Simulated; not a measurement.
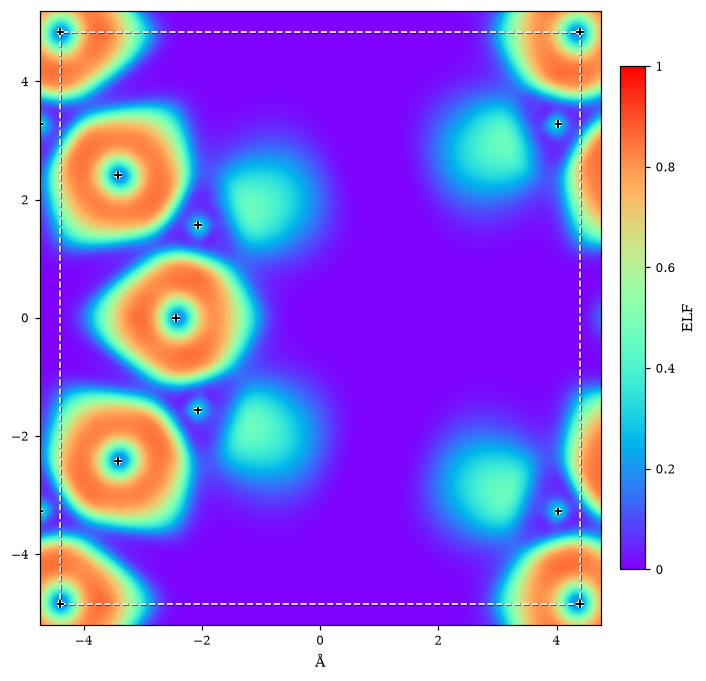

The ELF on a plane through atoms (crosses mark nuclei in the plane).

Theory: DFT r2SCAN, scalar-relativistic, plane waves, PAW.

Candidates:
A. SiO2, a = 10.79 Å, b = 8.80 Å, c = 5.19 Å, α = 90.00°, β = 116.22°, γ = 90.00°. Space group C2/c; a structure from a database of computed crystals, not necessarily the ambient phase; changed on purpose from its base cell (biaxial strain in the a-b plane, c and atoms relaxed: -1.0 %).
B. C, a = 2.51 Å, b = 2.51 Å, c = 8.28 Å, α = 90.00°, β = 90.00°, γ = 120.00°. Space group P6₃/mmc.
C. Ga2AsP, a = 3.93 Å, b = 3.93 Å, c = 19.25 Å, α = 90.00°, β = 90.00°, γ = 120.00°. Space group R3m; a cell that goes back to a database of computed crystals (as listed there, or changed since), not necessarily the ambient phase.

Q: Which system is this?

A: Candidate A: SiO2 on the (101̄) plane of the conventional cell, which holds Si and O. Si–O (1.61 Å): the ELF peaks at about 0.85 between the atoms (a polar covalent bond).

Wall time of the runs: r2SCAN cell relaxation (2 runs, 8 to 12 atoms), 18 s to 4.6 min each on 2 threads; r2SCAN single point (4 atoms), 4.2 min on one thread. They ran on various Arm Neoverse and Intel Xeon processors. This isn't a like-for-like benchmark. The hosts were shared, and the program was a development build.
